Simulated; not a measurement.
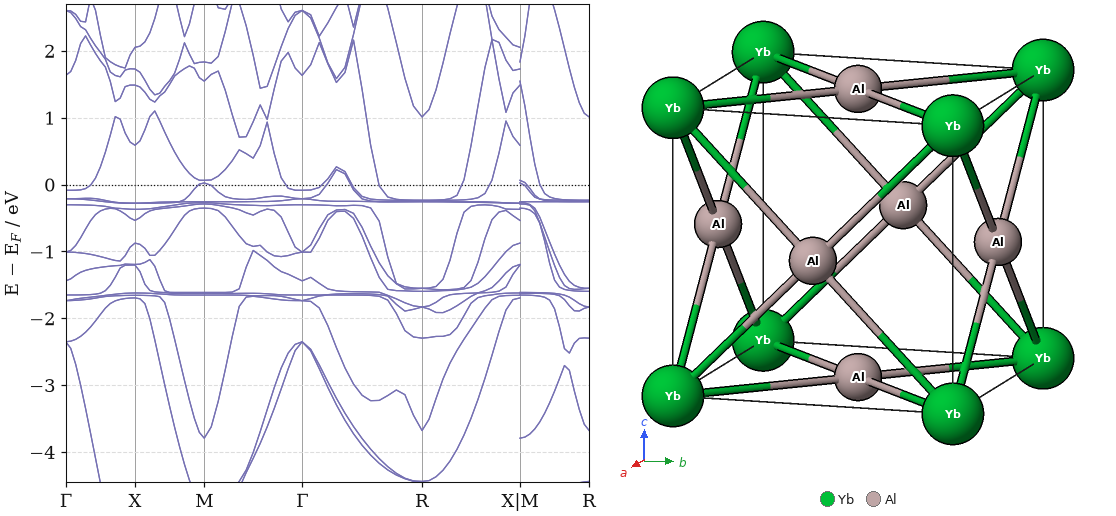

Band structure, beside the structure. Energies are counted from the Fermi level.

System: YbAl₃, space group Pm-3m (No. 221), 4 atoms in the cell; cubic a = 4.292 Å.

Computed with an electronic-structure code: LDA, built-in PAW, non-collinear spin, ferromagnetic start that ends with little or no moment, spin-orbit coupling, 5×5×5 k mesh, 420 eV cutoff, Fermi-Dirac smearing of 0.05 eV.

**Does this material conduct, going by its bands?**

A metal: 6 spinor bands cross the Fermi level along this path (the two partners of a degenerate pair count as two).

The PAW data sets were made with another functional. The k mesh is thin for a metal, so its Fermi level is uncertain by some hundredths of an eV. Semilocal functionals put the filled 4f levels of Yb too high. The cell is at −7 GPa in this functional. The cell comes from a database of computed structures, and whether it is the stable form of this composition wasn't checked.

A run of the LDA band structure with spin-orbit coupling behind this (4 atoms in its input) took 66 s of wall time on 2 threads of Arm Neoverse V1, with a peak memory of 0.6 GiB. The host was shared, so the time is rough. The program was a development build.
